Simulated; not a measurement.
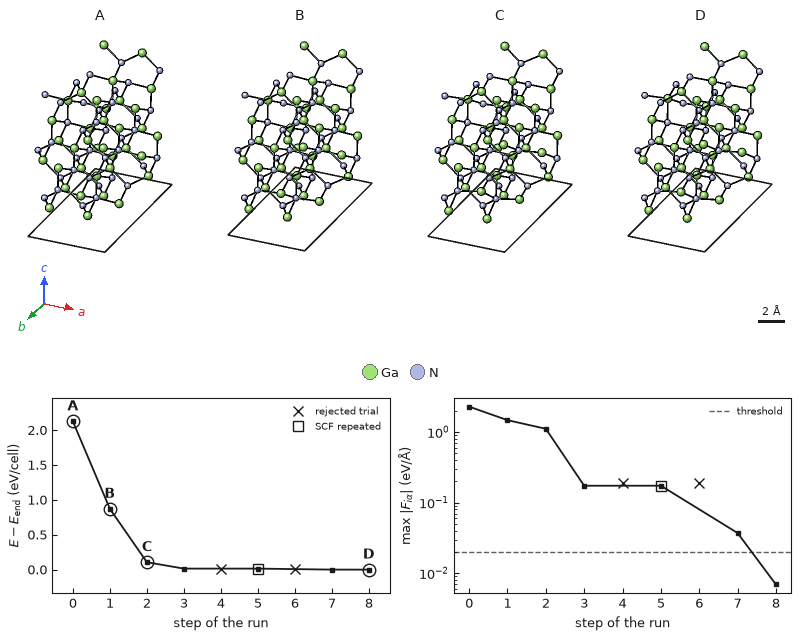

Frames of a relaxation of a slab of composition GaN (cut from the P6_3mc phase), marked on the history of the run. Style: ball-and-stick. Shown: the 2 × 1 repeat of the cell, outlined in the plane, without the vacuum (origin shifted), from a free direction.

Case: (2 0 1) slab, atoms relaxed. The slab is the (2 0 1) face of GaN.

Theory: DFT PBEsol, scalar-relativistic, plane waves, PAW. Settings: plane-wave cutoff 420 eV; k-point mesh 8 × 3 × 1; occupations gaussian; smearing width 0.05 eV; no spin polarisation; dipole correction; atoms relaxed in a fixed cell; force threshold 0.02 eV/Å; at most 60 steps.

### What happens along the run?

The largest move relative to the structure's centre is that of a Ga atom, 0.33 Å at 11° to the normal (+c side). Largest moves by element: Ga 0.33 Å, N 0.20 Å. The cell doesn't change. Among the contacts that change: Ga–N 1.946 → 2.175 Å, Ga–N 1.953 → 1.795 Å, Ga–N 1.953 → 1.816 Å, Ga–N 1.946 → 2.077 Å. Bond angles that change, for instance: Ga–N–Ga 109.2° → 126.0°, N–Ga–N 109.2° → 123.6°, Ga–N–Ga 109.7° → 97.2°. After 5 accepted moves (8 points after the start) the energy has fallen by 2.124 eV per cell of the calculation. The largest force component goes from 2.3 to 0.0069 eV/Å. The line search rejected the trial steps at points 4, 6 of the run, counted from 0. 1 step only repeated the SCF at the same geometry. The run took 10 min on 4 threads of Intel(R) Xeon(R) 6975P-C (Granite Rapids), with other jobs on the host, peak memory 4.2 GiB. From step 0 to 1: a Ga atom moves most (0.20 Å), energy −1.253 eV per cell of the calculation. From step 1 to 2: a Ga atom moves most (0.20 Å), energy −0.765 eV per cell of the calculation. From step 2 to 8: a Ga atom moves most (0.09 Å), energy −0.106 eV per cell of the calculation.

| step | E − E(0), meV/atom | largest force component, eV/Å | note |
| --- | --- | --- | --- |
| 0 | 0.00 | 2.2934 |  |
| 1 | -34.82 | 1.4758 |  |
| 2 | -56.06 | 1.1129 |  |
| 3 | -58.61 | 0.1736 |  |
| 4 | -58.61 | 0.1925 | rejected |
| 5 | -58.61 | 0.1737 | same geometry, SCF repeated |
| 6 | -58.61 | 0.1902 | rejected |
| 7 | -59.01 | 0.0371 |  |
| 8 | -59.01 | 0.0069 |  |
